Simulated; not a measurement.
```
CELL_PARAMETERS angstrom
4.03068 0.00000 0.00000
-2.01534 3.49067 0.00000
0.00000 0.00000 5.38539
ATOMIC_POSITIONS crystal
Bi 0.66667 0.33333 0.77311
Bi 0.33333 0.66667 0.22689
O 0.66667 0.33333 0.36814
O 0.33333 0.66667 0.63186
O 0.00000 0.00000 0.00000
```

Space group P-3m1; a structure from a database of computed crystals, not necessarily the ambient phase; changed on purpose from its base cell (shift of Bi1 along [0 0 1], its symmetry partners moved alike: +0.092 A in the relaxed cell; c/a of the conventional cell at fixed volume 1.3361); not relaxed (largest force 0.9 eV/Å); computed pressure about −3 GPa in this cell.

The calculation used an electronic-structure code, DFT PBEsol, scalar-relativistic, plane waves, PAW.

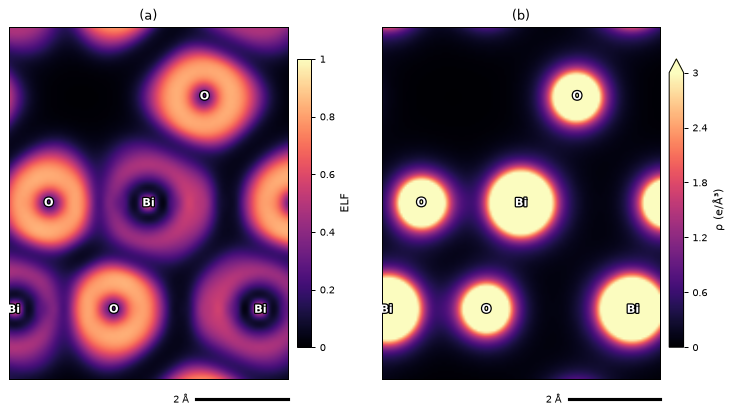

Bi$_{2}$O$_{3}$. (a) ELF; (b) valence pseudo-density on the (110) plane of the conventional cell.

In a PAW calculation such maps are meaningful between the atoms, not at the nuclei.

**Describe what can be read from this map.**

The plane passes through Bi and O nuclei. Bi–O (2.18 Å): ρ at the midpoint is about 0.62 e/Å³; the ELF peaks at about 0.80 in the valence shell of O, 0.6 Å from its nucleus, and drops to about 0.25 between the two atoms: no shared electron pair shows on this line. Bi–O (2.45 Å): ρ at the midpoint is about 0.38 e/Å³; the ELF is about 0.20 at the midpoint (no localised pair shows between them). Between the atoms the lowest density in this plane is 0.01 e/Å³. The features right at Bi lie inside the PAW spheres, where the map follows smoothed inner orbitals and isn't to be read closely.

Run time: the PBEsol single point behind this (5 atoms in its input) took 6.6 s of wall time on one thread of Intel Xeon 6975P-C (Granite Rapids), with a peak memory of 0.48 GiB. Launch command: `dft run input.yaml --threads 1 --pin off --max-ram 2048MiB --backend cpu --events-out ev --progress --plain --runs-dir out`. The host was shared, so the time is rough. The program was a development build.
